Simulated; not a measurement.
# Two runs on PtTe

System: PtTe (Cm, 4 atoms in the cell).
Method of the first run: DFT r2SCAN, scalar-relativistic, plane waves, PAW, no spin polarisation.

The structure derives from an entry of the Crystallography Open Database. Text and figures count atoms from 1; the logs count them from 0 in places.

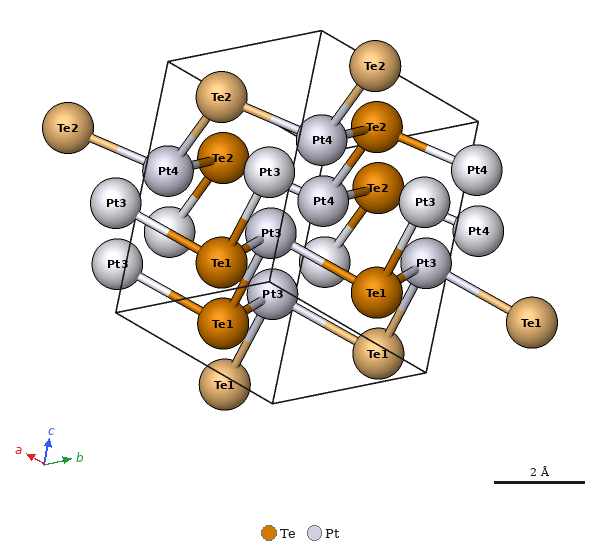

The structure as given in the input (ball-and-stick view of the cell 2 times as large as that of the calculation, set on its symmetry axes, seen at an oblique angle; neighbours outside the cell are drawn fainter; atoms are numbered from 1 in the order of the input). An atom can appear more than once, as a periodic image.

## Input file, the first run
```yaml
crystal:
  lattice:
    - [1.9815661262, 1.1440577364, 6.6610305258]
    - [-1.9815661262, 1.1440577364, 6.6610305258]
    - [0.0, -2.2881154728, 6.6610305258]
  atoms:
    - { symbol: Te, position: [0.6244790083, 0.6244790083, 0.5679402005] }
    - { symbol: Te, position: [0.4284790083, 0.4284790083, 0.3719402005] }
    - { symbol: Pt, position: [0.8703333333, 0.8703333333, 0.8703333333] }
    - { symbol: Pt, position: [0.1296666667, 0.1296666667, 0.1296666667] }
basis:
  ecutwfc: 500
kpoints:
  mp_grid: { grid: [12, 12, 12] }
hamiltonian:
  xc: r2scan
scf:
  occupations: { method: gaussian, width: 0.15 }
output:
  forces: true
  stress: true
  eigenvalues: true
```

Command:
```bash
dft run input.yaml --threads 1 --pin off --max-ram 2560MiB --backend cpu --events-out ev --progress --plain --runs-dir out
```

Hardware: 1 thread of Arm Neoverse V1, 24 GiB of memory available, shared host.

## Output, shortened to warnings, some set-up lines, iterations and results (the first run)
```
Basis set: ecut = 500 eV, 2311 PW (Γ), FFT grids on a1−a3, a2−a3, a3, exchange–correlation on 120×120×216 points (64 copies of the dense FFT grid, shifted against one another)
Symmetry: 2 space group operations
k-points: 476 of 1728 (time reversal used)
Initial density: superposition of atomic densities (neutral atoms: chi_scale 0, normalization atom), corrected by the library's trained network
[...]
SCF iter   1: F=—  HF=-39064.435511 eV  |F-HF|=—  |Δ(HF+E_count)|=         —  Δρ=1.10e-2  dr2=1.82e-1  dr2_τ=7.08e-2  ethr=1.77e-3  ⟨swp⟩=6.6  Hψ=78445  notcnv=0  defer=10
SCF iter   2: F=—  HF=-39064.463807 eV  |F-HF|=—  |Δ(HF+E_count)|=   2.83e-2  Δρ=8.53e-3  dr2=7.22e-2  dr2_τ=1.88e-2  ethr=2.68e-4  ⟨swp⟩=2.0  Hψ=32629  notcnv=0  defer=942
SCF iter   3: F=—  HF=-39064.449259 eV  |F-HF|=—  |Δ(HF+E_count)|=   1.45e-2  Δρ=1.32e-3  dr2=1.87e-3  dr2_τ=2.41e-4  ethr=1.06e-4  ⟨swp⟩=2.0  Hψ=34661  notcnv=0  defer=942
SCF iter   4: F=—  HF=-39064.449047 eV  |F-HF|=—  |Δ(HF+E_count)|=   2.12e-4  Δρ=3.49e-4  dr2=1.30e-4  dr2_τ=1.16e-5  ethr=2.75e-6  ⟨swp⟩=2.0  Hψ=25848  notcnv=0  defer=942
SCF iter   5: F=—  HF=-39064.449083 eV  |F-HF|=—  |Δ(HF+E_count)|=   3.56e-5  Δρ=9.32e-5  dr2=8.31e-6  dr2_τ=9.35e-7  ethr=1.92e-7  ⟨swp⟩=2.0  Hψ=30968  notcnv=0  defer=942
SCF iter   6: F=—  HF=-39064.449088 eV  |F-HF|=—  |Δ(HF+E_count)|=   5.07e-6  Δρ=2.62e-5  dr2=6.20e-7  dr2_τ=1.15e-7  ethr=1.22e-8  ⟨swp⟩=2.0  Hψ=27654  notcnv=0  defer=942
SCF iter   7: F=-39064.449088 eV  HF=-39064.449088 eV  |F-HF|=2.28e-8  |Δ(HF+E_count)|=   3.55e-7  Δρ=6.19e-6  dr2=3.91e-8  dr2_τ=3.53e-9  ethr=1.47e-10  ⟨swp⟩=10.9  Hψ=95539 …
SCF 1 converged in 7 iterations: F = -39064.449088 eV  dr2 = 3.91e-8
SCF converged after 7 iterations
Free energy (F): -39064.449088 eV
Harris-Foulkes:  -39064.449088 eV  (|F-HF|=2.28e-8)
Internal energy: -39064.429144 eV  (E = F + TS)
E sigma→0 (E₀):  -39064.439116 eV
Entropy (-TS):   -0.019944 eV (-4.986 meV/atom)
Fermi energy:    14.440696 eV
--- Per-component energies (eV) ---
  E_band       = -988.018966
  E_kinetic    = 1641.974830
  E_local      = -7022.513316  (includes V_loc(G=0)·N_el)
  E_nonlocal   = -217.375160
  E_hartree    = 3418.028064
  E_xc         = -732.769785
  E_vxc        = -902.212512  (∫ρ·V_xc dr)
  E_paw        = -28334.433981  (= ΣΔE_a)
  E_vpaw       = -1381.257494  (= ΣTr[D̂ρ^β])
  E_aug_tail   = 0.000214  (compensation charges beyond the density's cutoff)
  E_vtau       = 57.308719  (kinetic-family band-sum trace: ∫τ·v_τ [+ j·A + Jᵃ·Aᵃ] dr)
  E_ewald      = -7817.446733
  E_core_change = 0.106722  (= ΣΔE_core)
  E_smearing   = -0.019944  (= −TS)
  E_closure    = -0.000000  (closes the sum)
  Σ components = -39064.449088   (vs F -39064.449088, Δ=0.00e0)
--- Forces (eV/Å), atoms counted from 1 ---
  atom   1  Te     0.00000000    -0.76843118    -0.68335649
  atom   2  Te     0.00000000    -1.19948892    -1.33106649
  atom   3  Pt     0.00000000     0.74749311     0.69184884
  atom   4  Pt     0.00000000     1.22044762     1.32270899
  max |Σ_I F_I| component: 1.35e-4 eV/Å
--- Stress (GPa, compression-positive) ---
        6.116099       0.000000       0.000000
        0.000000       3.233697       0.376912
        0.000000       0.376912       3.316515
  P = ⅓ Tr σ = 4.2221 GPa (42.221 kbar)
```

The input of the second run differs as follows (lines with − go, lines with + come):
```diff
-    - { symbol: Te, position: [0.6244790083, 0.6244790083, 0.5679402005] }
-    - { symbol: Te, position: [0.4284790083, 0.4284790083, 0.3719402005] }
+    - { symbol: Te, position: [0.5781407438, 0.5781407438, 0.6205448496] }
+    - { symbol: Te, position: [0.3821407438, 0.3821407438, 0.4245448496] }
```

Predict how the results change.

With the same functional and potentials, the second run lies 30.7 meV per atom lower. The pressure goes from 4.22 to 3.54 GPa. The largest force goes from 1.800 to 1.308 eV/Å. The number of SCF iterations is the same.

## Output, shortened to warnings, some set-up lines, iterations and results (the second run)
```
Basis set: ecut = 500 eV, 2311 PW (Γ), FFT grids on a1−a3, a2−a3, a3, exchange–correlation on 120×120×216 points (64 copies of the dense FFT grid, shifted against one another)
Symmetry: 2 space group operations
k-points: 476 of 1728 (time reversal used)
Initial density: superposition of atomic densities (neutral atoms: chi_scale 0, normalization atom), corrected by the library's trained network
[...]
SCF iter   1: F=—  HF=-39064.558748 eV  |F-HF|=—  |Δ(HF+E_count)|=         —  Δρ=1.11e-2  dr2=1.81e-1  dr2_τ=7.01e-2  ethr=1.77e-3  ⟨swp⟩=6.6  Hψ=78354  notcnv=0  defer=13
SCF iter   2: F=—  HF=-39064.587809 eV  |F-HF|=—  |Δ(HF+E_count)|=   2.91e-2  Δρ=8.77e-3  dr2=7.75e-2  dr2_τ=1.95e-2  ethr=2.67e-4  ⟨swp⟩=2.0  Hψ=36128  notcnv=0  defer=941
SCF iter   3: F=—  HF=-39064.572124 eV  |F-HF|=—  |Δ(HF+E_count)|=   1.57e-2  Δρ=1.28e-3  dr2=1.73e-3  dr2_τ=2.04e-4  ethr=1.14e-4  ⟨swp⟩=2.0  Hψ=30902  notcnv=0  defer=941
SCF iter   4: F=—  HF=-39064.571953 eV  |F-HF|=—  |Δ(HF+E_count)|=   1.72e-4  Δρ=3.58e-4  dr2=1.34e-4  dr2_τ=1.16e-5  ethr=2.54e-6  ⟨swp⟩=2.3  Hψ=29016  notcnv=0  defer=941
SCF iter   5: F=—  HF=-39064.571989 eV  |F-HF|=—  |Δ(HF+E_count)|=   3.66e-5  Δρ=9.47e-5  dr2=8.22e-6  dr2_τ=8.67e-7  ethr=1.97e-7  ⟨swp⟩=2.0  Hψ=30968  notcnv=0  defer=941
SCF iter   6: F=—  HF=-39064.571992 eV  |F-HF|=—  |Δ(HF+E_count)|=   2.49e-6  Δρ=2.56e-5  dr2=6.10e-7  dr2_τ=8.79e-8  ethr=1.21e-8  ⟨swp⟩=2.0  Hψ=28365  notcnv=0  defer=941
SCF iter   7: F=-39064.571992 eV  HF=-39064.571992 eV  |F-HF|=2.20e-8  |Δ(HF+E_count)|=   3.71e-7  Δρ=6.07e-6  dr2=3.71e-8  dr2_τ=3.65e-9  ethr=1.47e-10  ⟨swp⟩=10.9  Hψ=95912 …
SCF 1 converged in 7 iterations: F = -39064.571992 eV  dr2 = 3.71e-8
SCF converged after 7 iterations
Free energy (F): -39064.571992 eV
Harris-Foulkes:  -39064.571992 eV  (|F-HF|=2.20e-8)
Internal energy: -39064.552568 eV  (E = F + TS)
E sigma→0 (E₀):  -39064.562280 eV
Entropy (-TS):   -0.019424 eV (-4.856 meV/atom)
Fermi energy:    14.432426 eV
--- Per-component energies (eV) ---
  E_band       = -987.574980
  E_kinetic    = 1641.577326
  E_local      = -7009.308038  (includes V_loc(G=0)·N_el)
  E_nonlocal   = -217.476233
  E_hartree    = 3411.787528
  E_xc         = -732.679901
  E_vxc        = -902.078834  (∫ρ·V_xc dr)
  E_paw        = -28334.359378  (= ΣΔE_a)
  E_vpaw       = -1381.162384  (= ΣTr[D̂ρ^β])
  E_aug_tail   = 0.000217  (compensation charges beyond the density's cutoff)
  E_vtau       = 57.297676  (kinetic-family band-sum trace: ∫τ·v_τ [+ j·A + Jᵃ·Aᵃ] dr)
  E_ewald      = -7824.200810
  E_core_change = 0.106722  (= ΣΔE_core)
  E_smearing   = -0.019424  (= −TS)
  E_closure    = -0.000000  (closes the sum)
  Σ components = -39064.571992   (vs F -39064.571992, Δ=0.00e0)
--- Forces (eV/Å), atoms counted from 1 ---
  atom   1  Te     0.00000000     0.85966916     0.98567044
  atom   2  Te     0.00000000     0.61309708     0.52743699
  atom   3  Pt     0.00000000    -0.87093809    -0.97281608
  atom   4  Pt     0.00000000    -0.60184770    -0.54041219
  max |Σ_I F_I| component: 1.21e-4 eV/Å
--- Stress (GPa, compression-positive) ---
        4.572346       0.000000       0.000000
        0.000000       2.962761       0.223069
        0.000000       0.223068       3.080859
  P = ⅓ Tr σ = 3.5387 GPa (35.387 kbar)
```

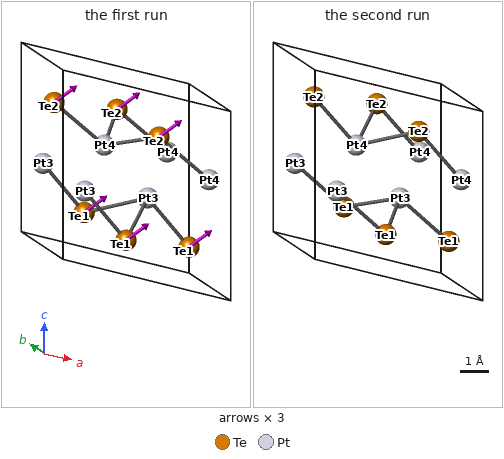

The two input geometries at one scale (ball-and-stick view of the cell 2 times as large as that of the calculation, set on its symmetry axes, seen slightly off an axis). The pink arrows on the first give the shifts of the atoms relative to the cell, magnified 3 times. The largest moves, 0.35 Å, are those of Te1 and Te2. Pt stays in place. The lattice vectors keep their values. Among the contacts that change: Te1–Pt3 2.726 → 2.499 Å, Te2–Pt4 2.469 → 2.692 Å.

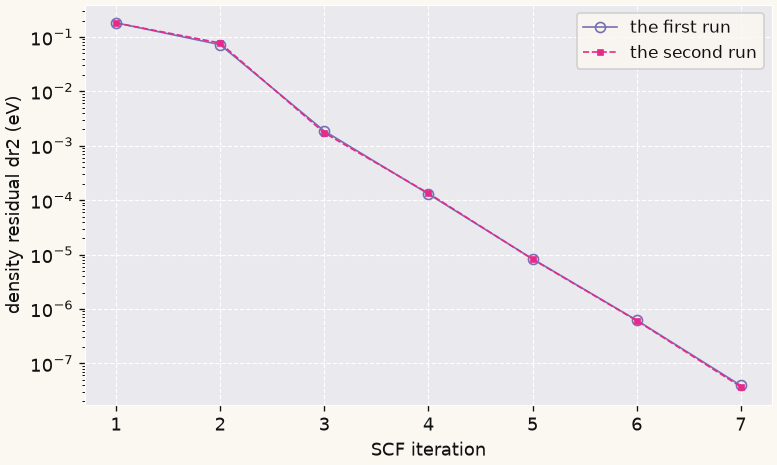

Convergence of the two runs: density residual dr2 against the SCF iteration. The first run takes 7 iterations in all, and the second run takes 7.

## The two runs side by side

```csv
quantity,the first run,the second run
outcome,converged,converged
free energy per atom (eV),−9766.1123,−9766.1430
"energy per atom, smearing taken to zero (eV)",−9766.1098,−9766.1406
gap on the mesh (eV),0.00,0.00
pressure (GPa),4.22,3.54
largest force (eV/Å),1.800,1.308
SCF iterations,7,7
irreducible k-points,476,476
plane waves at Γ,2311,2311
wall time (shared host),6.7 min,6.7 min
```

For both runs: Spin–orbit coupling is left out, which matters for Pt.
